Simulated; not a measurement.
CaF$_{2}$

```xyz
12
Lattice="5.4625 0.0000 0.0000 0.0000 5.4625 0.0137 0.0000 0.0137 5.4625" Properties=species:S:1:pos:R:3 pbc="T T T"
Ca    0.0000    0.0000    0.0000
Ca    2.7313    2.7313    0.0068
Ca    2.7313    0.0068    2.7313
Ca    0.0000    2.7381    2.7381
F     1.3656    1.3690    1.3690
F     4.0969    4.1003    1.3759
F     4.0969    1.3759    4.1003
F     1.3656    4.1071    4.1071
F     4.0969    1.3690    1.3690
F     1.3656    4.1003    1.3759
F     1.3656    1.3759    4.1003
F     4.0969    4.1071    4.1071
```

Space group Immm; changed on purpose from its base cell (strain +0.0050 x Voigt [0, 0, 0, 1, 0, 0], atoms carried along).

Computed with DFT PBEsol, scalar-relativistic, plane waves, PAW.

Predict the valence pseudo-density and electron localisation function between the atoms.

Ca–F (2.37 Å): the density is about 0.22 e/Å³ at the midpoint; the ELF is about 0.05 at the midpoint (an ionic contact with no shared pair).

Does the calculation give a band gap?

It is gapped, with a Kohn–Sham gap of 7.1 eV on the k-point mesh, an upper bound to the gap of this method.

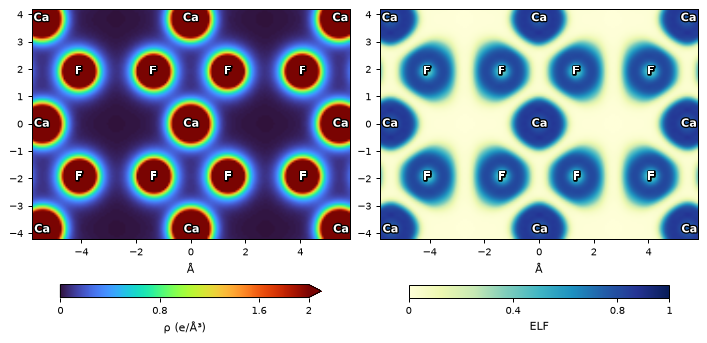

Computed valence pseudo-density and electron localisation function on the (110) plane of the standardised cell, in this order. 

The density is the valence pseudo-density of a PAW calculation; it isn't the true density close to the nuclei.

Run time: the PBEsol single point behind this (3 atoms in its input) took 3.2 s of wall time on one thread (processor not recorded). The command was `dft run input.yaml --threads 1 --pin off --max-ram 1228MiB --backend cpu --events-out ev --progress --plain --runs-dir out`. The program was a development build.
